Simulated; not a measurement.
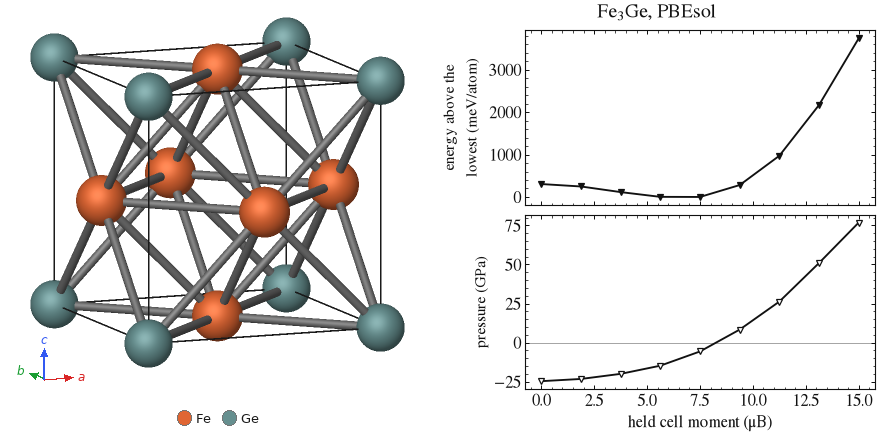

The plot gives the computed energy above the lowest and pressure against held cell moment for Fe₃Ge, space group Pm-3m (No. 221). The conventional cell is drawn beside the plot.

Cell as given: a = 3.661 Å, b = 3.661 Å, c = 3.661 Å, α = 90.00°, β = 90.00°, γ = 90.00°; 4 atoms.

How it was computed, with an electronic-structure code: fixed-spin-moment curve at fixed atoms: the total collinear moment of the cell is held, energies count from the lowest point of the curve, pressure is positive in compression; plane-wave DFT of a periodic cell. Level: PBEsol, collinear spin.

| setting | value |
| --- | --- |
| cell charge | 0 e |
| exact exchange fraction | 0 |
| potentials | PAW default |
| wave cutoff | 420 eV |
| k mesh | 12x12x12 |
| k shift | none |
| occupation rule | Gaussian |
| occupation width | 0.1 eV |

Q: At which held cell moment is the energy above the lowest least?

A: The lowest computed point is at held cell moment 7.50 μB (0 meV/atom).

Q: How does the pressure vary with held cell moment?

A: It rises from −25 GPa at held cell moment 0.00 μB to 77 GPa at 15.00 μB, and changes sign near 8.3 μB.

Note: one run started without moments.

The computed values:

| held cell moment (μB) | energy above the lowest (meV/atom) | pressure (GPa) |
| --- | --- | --- |
| 0.00 | 305 | −25 |
| 1.88 | 247 | −23 |
| 3.75 | 115 | −20 |
| 5.62 | 3 | −15 |
| 7.50 | 0 | −6 |
| 9.38 | 281 | 8 |
| 11.25 | 971 | 26 |
| 13.12 | 2165 | 51 |
| 15.00 | 3738 | 77 |

Timing: 9 timed runs behind this (PBEsol single point; inputs of 4 atoms) took 8.1 to 25 s of wall time each (median 23 s), on one thread of Arm Neoverse V2. Launch command: `dft run input.yaml --threads 1 --pin off --max-ram 2560MiB --backend cpu --events-out ev --progress --plain --runs-dir out`. The hosts were shared, so the times are rough. The program was a development build.
